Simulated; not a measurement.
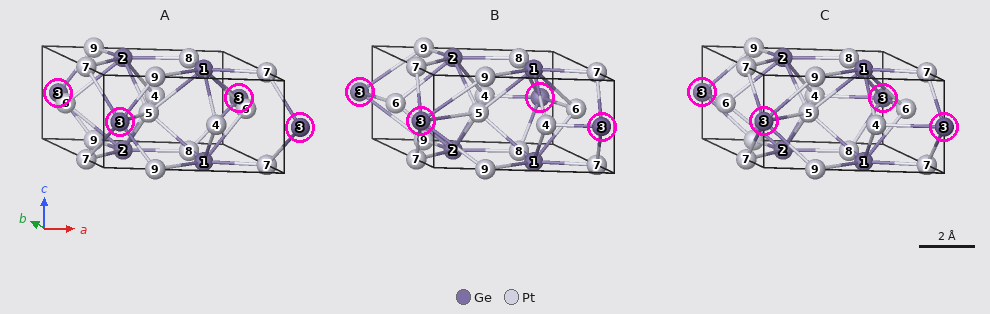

A scan of solid GePt2 (P-62m): Ge3 (one in each cell of 9 atoms) is moved towards the nearest copy of atom 4 (Pt) at 2.549 Å, all else fixed. Style: ball-and-stick. Shown: the cell of the calculation, slightly off an axis. The ringed atoms are those of the scanned coordinate.

Method: DFT PBEsol, scalar-relativistic, plane waves, PAW. Settings: plane-wave cutoff 420 eV; k-point mesh 6 × 6 × 12; occupations gaussian; smearing width 0.15 eV; no spin polarisation. Energies (free energies at the smearing named) are counted from the relaxed crystal.

Order these geometries by energy, lowest first.

Answer. Lowest first: C (the displacement 0.00 Å, 0.00 eV/cell), B (the displacement 0.48 Å, 1.77 eV/cell), A (the displacement −0.60 Å, 2.20 eV/cell). Over the whole scan: the lowest computed point lies at the displacement 0.00 Å (0.00 eV/cell). A fit over the points gives a curvature at zero of about 12 eV/Å². The well is lopsided: at ±0.60 Å the energy is 1.5 times higher on the positive side. At the highest point the shortest interatomic distance is 1.95 Å, against 2.43 Å in the reference. The distortion takes the space group from P-62m to Amm2.

Timing: 10 of the runs behind this (PBEsol single point; inputs of 9 atoms) took 30 to 61 s of wall time each (median 41 s), on 2 threads of Intel Xeon at 2.7 GHz. Launch command: `dft run input.yaml --threads 2 --pin off --max-ram 5120MiB --backend cpu --events-out ev --progress --plain --runs-dir out`. The hosts were shared with other jobs. The program was a development build.
